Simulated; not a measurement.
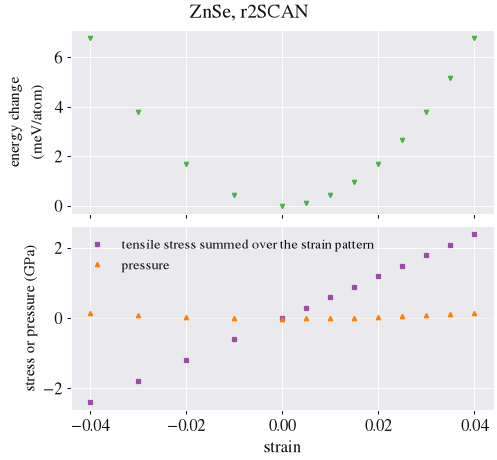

Plotted: energy change, tensile stress summed over the strain pattern and pressure against strain for ZnSe, space group F-43m (No. 216).

Starting cell:
```xyz
2
Lattice="0.0000 2.8329 2.8329 2.8329 0.0000 2.8329 2.8329 2.8329 0.0000" Properties=species:S:1:pos:R:3 pbc="T T T"
Zn    0.0000    0.0000    0.0000
Se    4.2494    4.2494    4.2494
```

Calculation: homogeneous strain of a crystal along one Voigt pattern with engineering shear, fractional coordinates fixed, by plane-wave density functional theory with PAW datasets, free energies less that of the undisturbed cell, pressure positive in compression; scalar-relativistic. Level: r2SCAN, no spin polarisation.

wave cutoff 500 eV; k mesh 8×8×8; occupations Gaussian; smearing width 0.05 eV; k shift (0, 0, 0) (mesh steps); start relaxed; strain pattern (0, 0, 0, 0, 0, 1) (xx yy zz yz xz xy with engineering shear).

The points at strain −0.03, −0.01, 0.02 and 0.04 follow from computed ones by symmetry.

> At which strain is the energy change least?

The lowest computed point is at strain 0.000 (0.00 meV/atom).

> How does the tensile stress summed over the strain pattern vary with strain?

It rises from −2.383 GPa at strain −0.040 to 2.383 GPa at 0.040, and changes sign near 0.000.

> Read off the course of the pressure.

It goes from 0.143 GPa at strain −0.040 to 0.143 GPa at 0.040, not monotonically, with a low of −0.016 GPa at 0.000, and changes sign near −0.012 and 0.013.

Run times: 9 of the runs behind this (r2SCAN single point; inputs of 2 atoms) took 13 to 24 s of wall time each (median 20 s), on one thread of AMD EPYC 7R43 (Zen 3). Launch command: `dft run input.yaml --threads 1 --pin off --max-ram 2560MiB --backend cpu --events-out ev --progress --plain --runs-dir out`. The hosts were shared, so the times are rough. The program was a development build.
